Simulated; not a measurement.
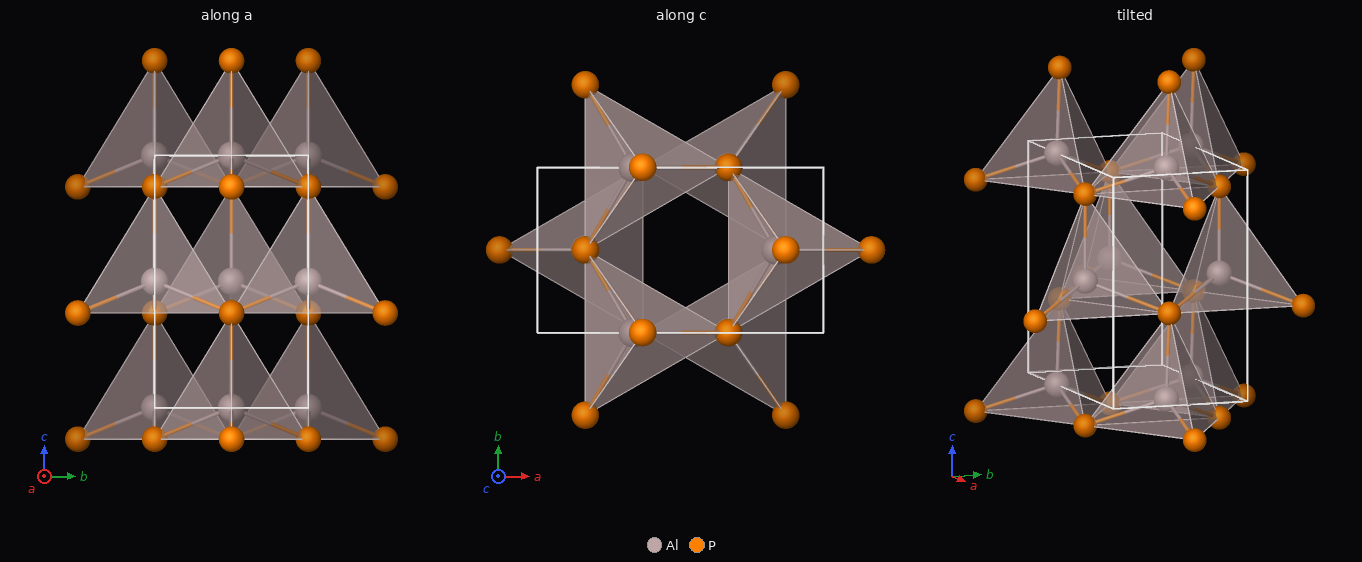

A polyhedral picture of a crystal structure, seen along the a axis, along the c axis and slightly off an axis. The frame is the conventional unit cell; atoms at its boundary are shown with their periodic copies. A few atoms beyond the faces are included. Cell: a = 6.692 Å, b = 3.863 Å, c = 6.341 Å, α = 90.00°, β = 90.00°, γ = 90.00°.

State composition, symmetry and coordination.

- The formula is AlP.
- The structure has Cm (No. 8) symmetry and a base-centred monoclinic lattice.
- It has 8 atoms to the cell (4 Al, 4 P).
- The polyhedra are AlP4 tetrahedra; they share corners.
- Al is linked to four P in a distorted tetrahedral arrangement at about 2.2 to 2.5 Å. P is linked to four Al in a distorted tetrahedral arrangement at about 2.2 to 2.5 Å.
- The bonds build a three-dimensional framework.

Provenance: a structure listed in the Materials Project. The cell was then strained or its atoms displaced on purpose. A calculation with the program used it as input.

At this level of theory the cell isn't at rest (force components up to 3.0 eV/Å), so its distances can differ from those at equilibrium, the more so the softer the solid.

Cost: the PBEsol single point behind this (4 atoms in its input) took 54 s (wall time) on one thread (processor not recorded). The command was `dft run input.yaml --threads 1 --pin off --max-ram 1331MiB --backend cpu --events-out ev --progress --plain --runs-dir out`. The program was a development build.
